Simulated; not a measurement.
## W: 6 runs along one coordinate

System: W (C2/m, 2 atoms in the cell).
Method: DFT LDA, scalar-relativistic, plane waves, PAW, no spin polarisation.

The 6 runs differ only in the geometry, by a shift of atoms along one path in a fixed cell. The shift s is measured from run 4: W1 moves along the Cartesian direction (0.00, −1.00, 0.00), and W2 with it in fixed proportion. The structure derives from an entry of the Crystallography Open Database.

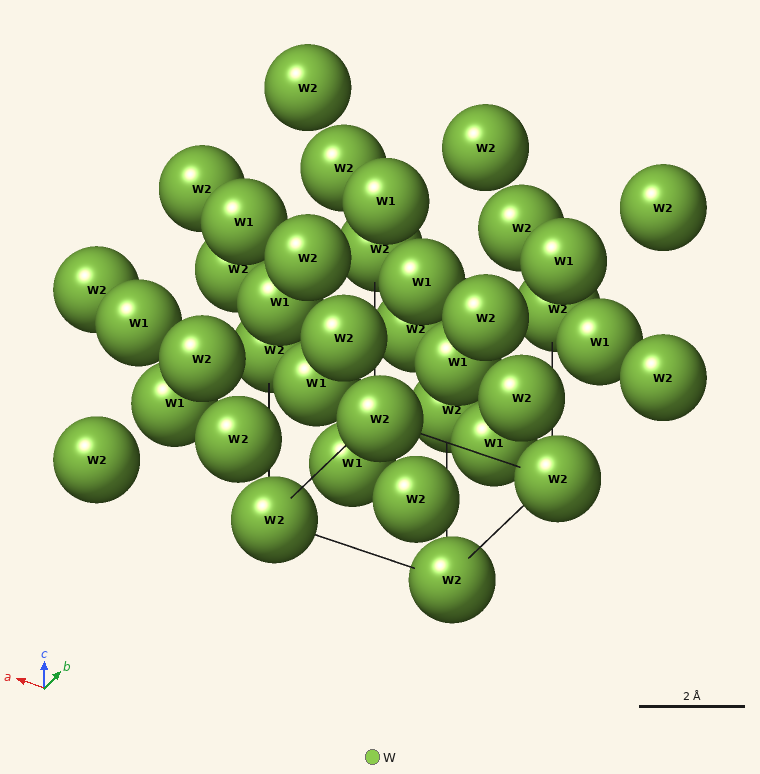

Figure 1. The structure of run 4 (spheres-only view of the cell 2 times as large as that of the calculation, set on its symmetry axes, repeated 2 × 2 × 1, seen at an oblique angle; atoms are numbered from 1 in the order of the input).

**Input of run 4**
```yaml
crystal:
  lattice:
    - [0.0, -1.98627029, -1.98627029]
    - [0.0, 1.98627029, -1.98627029]
    - [3.97254058, 0.0, 0.0]
  atoms:
    - { symbol: W, position: [0.5305094429, 0.4694905571, 0.4931529963] }
    - { symbol: W, position: [-0.0305094429, 0.0305094429, 0.0068470037] }
basis:
  ecutwfc: 420
kpoints:
  mp_grid: { grid: [16, 16, 12] }
hamiltonian:
  xc: lda
scf:
  occupations: { method: gaussian, width: 0.15 }
output:
  forces: true
  stress: true
  eigenvalues: true
```

Command:
```bash
dft run input.yaml --threads 2 --pin off --max-ram 4096MiB --backend cpu --events-out ev --progress --plain --runs-dir out
```

Lattice vectors (Å) and fractional positions of run 4:
```
   0.000000   -1.986270   -1.986270
   0.000000    1.986270   -1.986270
   3.972541    0.000000    0.000000
W   0.530509  0.469491  0.493153
W  -0.030509  0.030509  0.006847
```

Run 2 differs from it as follows:
```diff
-    - { symbol: W, position: [0.5305094429, 0.4694905571, 0.4931529963] }
-    - { symbol: W, position: [-0.0305094429, 0.0305094429, 0.0068470037] }
+    - { symbol: W, position: [0.5101698143, 0.4898301857, 0.4931529963] }
+    - { symbol: W, position: [-0.0101698143, 0.0101698143, 0.0068470037] }
```

**Results, with one run withheld**

| run | shift s of W1 (Å) | free energy per atom, from the lowest run given (meV) | pressure (GPa) | force along the path (eV/Å) |
| --- | --- | --- | --- | --- |
| 1 | −0.1212 | 0.00 | 0.35 | 0.000 |
| 2 | −0.0808 | ? | ? | ? |
| 3 | −0.0404 | 23.19 | 1.95 | −1.141 |
| 4 | 0.0000 | 52.13 | 3.87 | −1.730 |
| 5 | 0.0404 | 93.29 | 6.60 | −2.367 |
| 6 | 0.0808 | 149.39 | 10.07 | −3.241 |

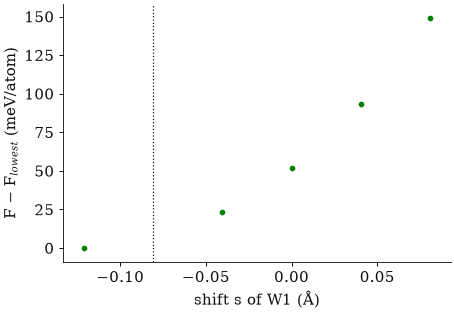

Figure 2. Free energy per atom of the runs given; the dotted line marks run 2.

Estimate the energy of run 2 from the others.

A cubic polynomial in the coordinate, fitted to the 5 runs given, misses them by at most 0.24 meV per atom. With x = s + 0.0081, it reads F = 45.159 + 799.12 x + 3903.3 x² + 3263.2 x³ (meV per atom). At run 2 it gives 6.44 meV per atom, and the run itself gives 5.83. The slope of the fit gives a force −dF/ds of −0.567 eV/Å along the path (summed over the atoms that move), and the printed forces give −0.577 eV/Å. The fit has no minimum inside this range.

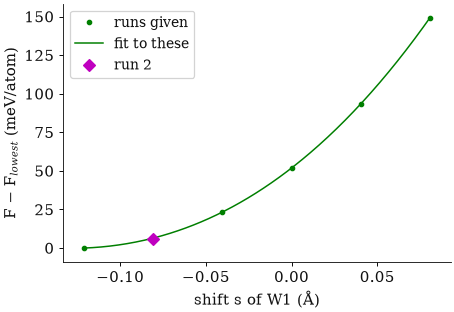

Figure 3. The fit and the withheld run.

**Output, shortened to warnings, some set-up lines, iterations and results (run 2)**
```
Basis set: ecut = 420 eV, 633 PW (Γ)
Symmetry: 4 space group operations
k-points: 826 of 3072
Initial density: superposition of atomic densities (neutral atoms: chi_scale 0, normalization atom), corrected by the library's trained network
[...]
SCF iter   1: F=—  HF=-20258.685908 eV  |F-HF|=—  |Δ(HF+E_count)|=         —  Δρ=7.81e-3  dr2=1.64e-2  ethr=1.77e-3  ⟨swp⟩=5.0  Hψ=63295  notcnv=0
SCF iter   2: F=—  HF=-20258.682598 eV  |F-HF|=—  |Δ(HF+E_count)|=   3.31e-3  Δρ=4.85e-3  dr2=6.35e-3  ethr=5.85e-5  ⟨swp⟩=1.1  Hψ=21649  notcnv=0
SCF iter   3: F=—  HF=-20258.680493 eV  |F-HF|=—  |Δ(HF+E_count)|=   2.10e-3  Δρ=2.01e-4  dr2=5.56e-6  ethr=2.27e-5  ⟨swp⟩=2.5  Hψ=22523  notcnv=0
SCF iter   4: F=—  HF=-20258.680492 eV  |F-HF|=—  |Δ(HF+E_count)|=   1.33e-6  Δρ=5.45e-5  dr2=9.57e-7  ethr=1.99e-8  ⟨swp⟩=2.0  Hψ=26625  notcnv=0
SCF iter   5: F=—  HF=-20258.680492 eV  |F-HF|=—  |Δ(HF+E_count)|=   3.26e-7  Δρ=1.27e-5  dr2=1.29e-7  ethr=3.42e-9  ⟨swp⟩=2.0  Hψ=24511  notcnv=0
SCF iter   6: F=-20258.680492 eV  HF=-20258.680492 eV  |F-HF|=1.37e-8  |Δ(HF+E_count)|=   2.72e-8  Δρ=5.46e-6  dr2=1.89e-8  ethr=3.57e-10  ⟨swp⟩=5.7  Hψ=60914  notcnv=0
SCF 1 converged in 6 iterations: F = -20258.680492 eV  dr2 = 1.89e-8
SCF converged after 6 iterations
Free energy (F): -20258.680492 eV
Harris-Foulkes:  -20258.680492 eV  (|F-HF|=1.37e-8)
Internal energy: -20258.654256 eV  (E = F + TS)
E sigma→0 (E₀):  -20258.667374 eV
Entropy (-TS):   -0.026236 eV (-13.118 meV/atom)
Fermi energy:    22.079746 eV
--- Per-component energies (eV) ---
  E_band       = -161.345334
  E_kinetic    = 903.647183
  E_local      = -1202.121121  (includes V_loc(G=0)·N_el)
  E_nonlocal   = 13.903265
  E_hartree    = 431.227010
  E_xc         = -530.638308
  E_vxc        = -478.604025  (∫ρ·V_xc dr)
  E_paw        = -16619.610332  (= ΣΔE_a)
  E_vpaw       = -260.625730  (= ΣTr[D̂ρ^β])
  E_aug_tail   = -0.000133  (compensation charges beyond the density's cutoff)
  E_ewald      = -3255.628126
  E_core_change = 0.566306  (= ΣΔE_core)
  E_smearing   = -0.026236  (= −TS)
  E_closure    = -0.000000  (closes the sum)
  Σ components = -20258.680492   (vs F -20258.680492, Δ=0.00e0)
--- Forces (eV/Å), atoms counted from 1 ---
  atom   1  W      0.85227790     0.28845493     0.00000000
  atom   2  W     -0.85227790    -0.28845493     0.00000000
  max |Σ_I F_I| component: 0.00e0 eV/Å
--- Stress (GPa, compression-positive) ---
        0.076889      -0.998045       0.000000
       -0.998045       0.618824       0.000000
        0.000000       0.000000       1.589365
  P = ⅓ Tr σ = 0.7617 GPa (7.617 kbar)
```

Notes: Spin–orbit coupling is left out, which matters for W.

Cost: 6 timed runs behind this (LDA single point; inputs of 2 atoms) took 2.1 to 5.8 s of wall time each (median 5.3 s), on 2 threads of Intel Xeon 6975P-C (Granite Rapids). The hosts were shared with other jobs. The program was a development build.
